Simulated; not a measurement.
# Calculations on LiHPd

**1. Relaxation**

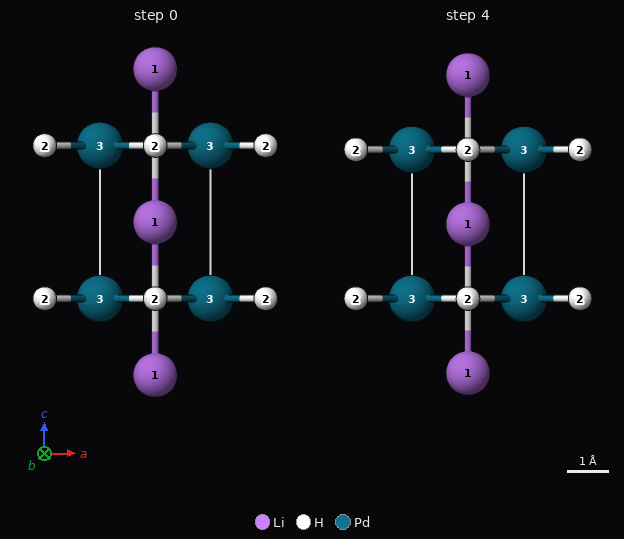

The structure of solid LiHPd (set up in P4/mmm) before (left) and after (right) a relaxation, at one scale.

The picture is a ball-and-stick view of the cell of the calculation, seen along the b axis.

Case: relaxed at 12 GPa.

The calculation used DFT PBE, scalar-relativistic, plane waves, PAW. Set-up: plane-wave cutoff 420 eV; k-point mesh 16 × 16 × 12; occupations gaussian; smearing width 0.1 eV; target pressure 12 GPa; no spin polarisation; cell and atoms relaxed; force threshold 0.008 eV/Å; at most 50 steps.

Describe what moved and what it gained.

Answer. After 3 accepted moves (4 points after the start) the energy has fallen by 5.9 meV per atom. With the target pressure of 12 GPa, the enthalpy E + pV changes by −5.2 meV per atom. All forces vanish by symmetry, so only the cell relaxes. Pressure: 14.45 GPa at the start and 12.00 GPa at the end. The SCF was repeated once at an unchanged geometry on a basis and grid sized afresh for the cell, which shifted the energy by less than 0.05 meV per atom at most. No atom moves by more than 0.005 Å relative to the cell. The volume changes by +0.1 %, with a = b 2.699 → 2.737 Å (+1.4 %), c 3.738 → 3.639 Å (−2.6 %). Among the contacts that change: Li1–H2 1.869 → 1.820 Å, Pd3–Pd3 2.699 → 2.737 Å, H2–Pd3 1.909 → 1.935 Å, Li1–Pd3 2.671 → 2.656 Å. The space group stays P4/mmm (No. 123). The run took of the order of 30 core-seconds on a shared host.

**2. Relaxation**

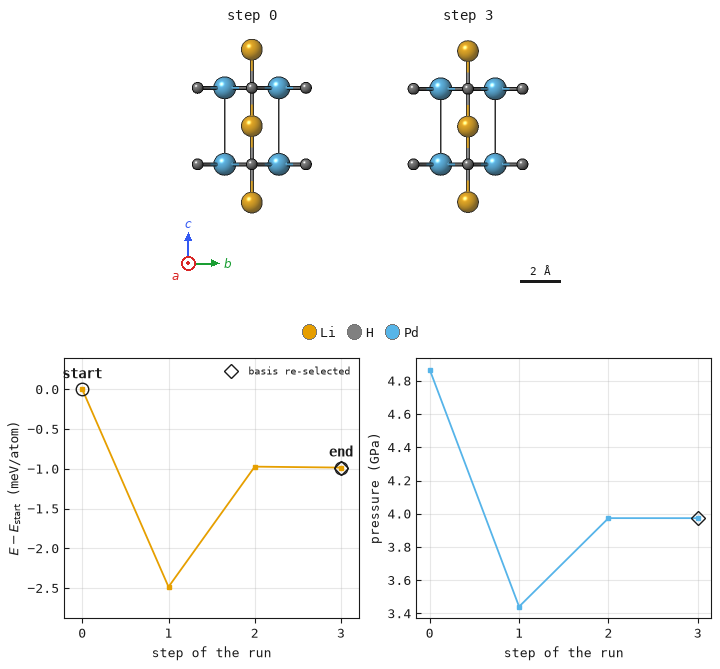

First and last geometry of a relaxation of crystalline LiHPd (set up in P4/mmm), with the history of the run. The picture is a ball-and-stick view of the cell of the calculation, seen along the a axis.

Case: relaxed at 4 GPa.

Level of theory: DFT PBE, scalar-relativistic, plane waves, PAW.

Input
```yaml
crystal:
  lattice:
    - [2.7542496121, 0.0, 0.0]
    - [0.0, 2.7542496121, 0.0]
    - [0.0, 0.0, 3.8890380783]
  atoms:
    - { symbol: Li, position: [0.5, 0.5, 0.5] }
    - { symbol: H, position: [0.5, 0.5, 0.0] }
    - { symbol: Pd, position: [0.0, 0.0, 0.0] }
basis:
  ecutwfc: 420
kpoints:
  mp_grid: { grid: [16, 16, 12] }
hamiltonian:
  xc: pbe
scf:
  occupations: { method: gaussian, width: 0.1 }
output:
  forces: true
  stress: true
  eigenvalues: true
relax:
  adjacent_minimum: "off"
  f_tol: 0.008
  max_steps: 50
  cell: { stress_tol: 0.08, p_target: 4.0 }
```

What do the curves and the structures tell?

It converged. The atoms keep their places relative to the cell (all moves are under 0.005 Å). The drawn cell changes at constant volume: a = b 2.754 → 2.772 Å (+0.6 %), c 3.889 → 3.839 Å (−1.3 %). Some distances before and after: Li1–H2 1.945 → 1.920 Å, Pd3–Pd3 2.754 → 2.772 Å, H2–Pd3 1.948 → 1.960 Å. The space group stays P4/mmm (No. 123). The energy falls by 1.0 meV per atom in 2 accepted moves (3 points after the start). With the target pressure of 4 GPa, the enthalpy E + pV changes by −1.0 meV per atom. All forces vanish by symmetry, so only the cell relaxes. The pressure goes from 4.87 to 3.97 GPa. At 1 point the geometry stayed and the basis and grid were re-selected for the new cell (energy shift of less than 0.05 meV per atom at most each time).

| step | E − E(0), meV/atom | pressure, GPa | volume, Å³/atom | note |
| --- | --- | --- | --- | --- |
| 0 | 0.00 | 4.87 | 9.834 |  |
| 1 | -2.48 | 3.44 | 9.902 |  |
| 2 | -0.97 | 3.97 | 9.834 |  |
| 3 | -0.98 | 3.97 | 9.834 | same geometry, new basis |

**3. A change**

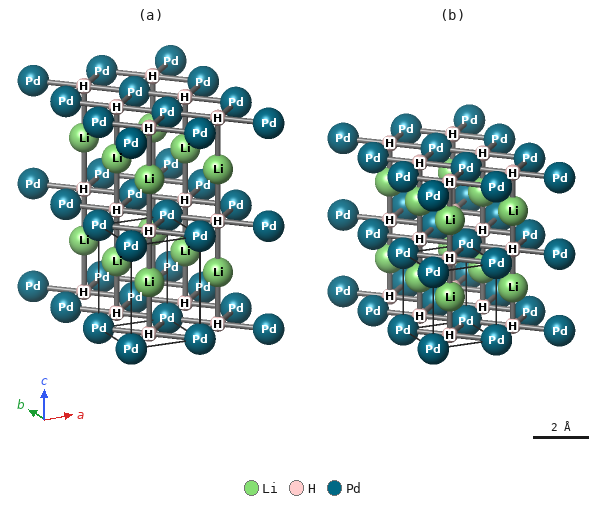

Left: crystalline LiHPd (set up in P4/mmm). Right: the same structure after one change, at the same scale. A ball-and-stick model of the cell of the calculation, repeated 2 × 3 × 2 with one cell outlined, seen slightly off an axis.

These are results of an electronic-structure code, DFT PBE, scalar-relativistic, plane waves, PAW, not measurements. Settings: plane-wave cutoff 420 eV; occupations gaussian; smearing width 0.1 eV; no spin polarisation. The k-mesh is chosen for each cell (16×16×12, 16×16×14).

The crystal is put under a hydrostatic pressure of 90 GPa. Cell and atoms are relaxed at that pressure.

How do the computed properties respond?

The energy rises by 708 meV per atom. (The two runs use different k-meshes.) The pressure goes from 0.0 to 90.0 GPa. The volume changes by −37.2 %, with a = b 2.795 → 2.569 Å (−8.1 %), c 3.972 → 2.954 Å (−25.6 %). The atoms keep their places relative to the cell (all moves are under 0.005 Å). Some distances before and after: H–Li 1.986 → 1.477 Å, H–Pd 1.976 → 1.817 Å. The space group stays P4/mmm (No. 123).
